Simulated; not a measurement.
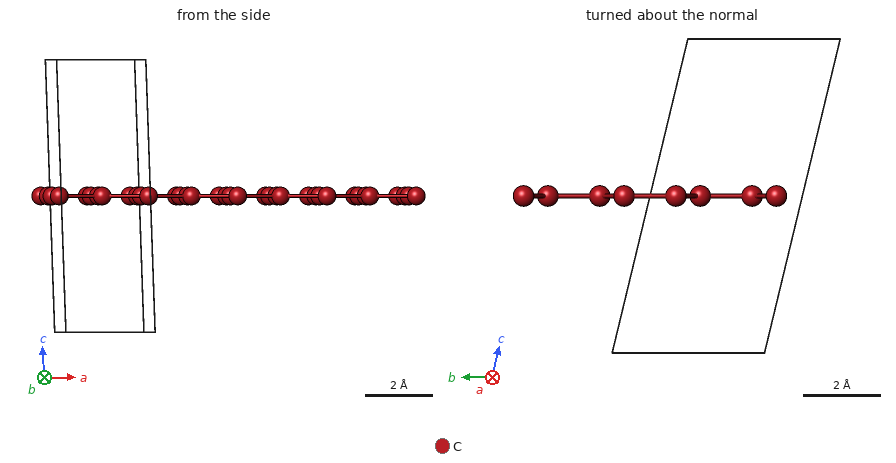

A ball-and-stick picture of a periodic sheet, seen from the side and turned about the normal. The surface normal points up in side views; the box is the simulation cell. 4×2 cells are drawn in the plane, with atoms at the edges repeated.

The cell holds 4 C.

What height do the atoms span?

About 0.0 Å from the lowest to the highest atom, with about 8 Å of vacuum to the next image.

What is bonded to what?

The C atoms are each bonded to three C in a distorted trigonal planar arrangement at about 1.4 to 1.5 Å. The contacts within bonding distance build C layers parallel to the surface.

The cell started as a structure listed in the Materials Project. The cell was then strained or its atoms displaced on purpose. The atoms were relaxed in a fixed cell with the program, DFT r2SCAN, scalar-relativistic, plane waves, PAW.

Cost: the r2SCAN relaxation behind this (4 atoms in its input) took 6.9 min on 2 threads of Intel Xeon 6975P-C (Granite Rapids), with a peak memory of 3.2 GiB. The host was shared, so the time is rough. The program was a development build.
